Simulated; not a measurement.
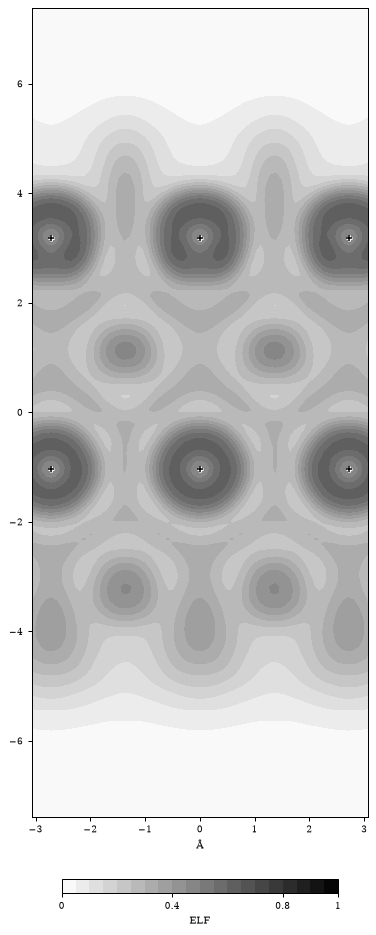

The electron localisation function on a plane through atoms (crosses mark nuclei in the plane).

All numbers below come from an electronic-structure code, DFT PBE, scalar-relativistic, plane waves, PAW.

Candidates:
A. SiC, a = 4.38 Å, b = 4.38 Å, c = 4.38 Å, α = 90.00°, β = 90.00°, γ = 90.00°. Space group F-43m; PAW files of the earlier set (soft_1).
B. Ru16Cl (slab), a = 5.44 Å, b = 5.44 Å, c = 21.87 Å, α = 90.00°, β = 90.00°, γ = 120.00°. A point of a scan over the structure, not its minimum; not relaxed (largest force 0.8 eV/Å); computed without spin polarisation; PAW files of the earlier set (soft_1).
C. Ru (slab), a = 5.44 Å, b = 5.44 Å, c = 21.87 Å, α = 90.00°, β = 90.00°, γ = 120.00°. Not relaxed (largest force component 0.6 eV/Å); computed without spin polarisation; PAW files of the earlier set (soft_1).

### Which candidate gave the map?

Candidate C: Ru on the (100) plane of the calculation cell, a cut from vacuum to vacuum, which holds Ru. Ru–Ru (2.72 Å): the ELF is about 0.30 at the midpoint (no localised pair shows between them).

Wall times: PBE cell relaxation (2 atoms), 7.6 s on one thread of Arm Neoverse V2; PBE single point (16 atoms), 26 s on 8 threads of Arm Neoverse N1; PBE relaxation (17 atoms), 2.7 min on 8 threads of Arm Neoverse N1. Each time covers all that its run computed. The hosts were shared, so the times are rough. The program was a development build.
